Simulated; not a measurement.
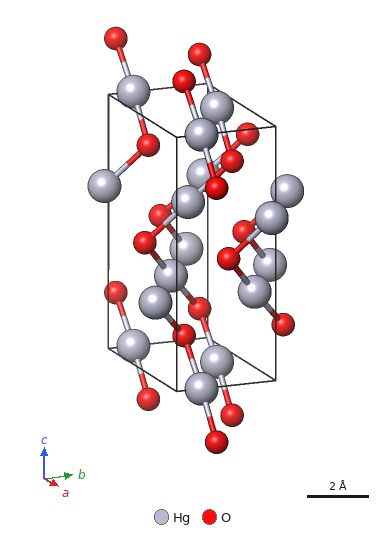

View slightly off an axis, drawn as a ball-and-stick model. Thin lines show the conventional unit cell, with boundary atoms drawn in all their periodic places. The first bonded neighbours in the surrounding cells are also shown.

HgO, space group C2 (No. 5), a = 5.873 Å, b = 3.567 Å, c = 8.743 Å, α = 90.00°, β = 90.00°, γ = 90.00°. Its origin is a structure listed in the Materials Project. The cell was then strained or its atoms displaced on purpose. The program was used for an electronic-structure calculation on it.

This one geometry was computed with an electronic-structure code (DFT, plane waves, PAW) at three levels of theory: PBE, r2SCAN and HSE06.

### Which level gives the highest pressure at this volume, and what does that say about its equilibrium volume?

Highest: PBE (9.1 GPa), which points to the largest equilibrium volume. Lowest, with the smallest volume: r2SCAN (4.6 GPa) and HSE06 (4.3 GPa). Levels within 0.5 GPa of each other can't be told apart.

### How does the band gap change with the level of theory?

PBE: a gap of 1.17 eV, indirect; r2SCAN: a gap of 1.42 eV, indirect; HSE06: a gap of 2.20 eV, indirect.

### Collect the results in a table.

| level | cutoff (eV) | k-mesh of the run's cell | gap (eV) | pressure (GPa) |
| --- | --- | --- | --- | --- |
| PBE | 420 | 12×12×4 | 1.17 | 9.1 |
| r2SCAN | 500 | 12×12×4 | 1.42 | 4.6 |
| HSE06 | 420 | 6×6×2 | 2.20 | 4.3 |

Gaps are taken on the k-mesh or band path of each run.

Wall time of the runs with 6 atoms in the input: PBE single point, 10 s; r2SCAN single point, 24 s; HSE06 single point, 93 s. They ran on 4 threads of Intel Xeon Platinum 8488C (Sapphire Rapids). Launch command: `dft run input.yaml --threads 4 --pin off --max-ram 4608MiB --backend cpu --events-out ev --progress --plain --runs-dir out`. The times give a sense of scale, and aren't a controlled comparison. The hosts were shared with other jobs. The program was a development build.
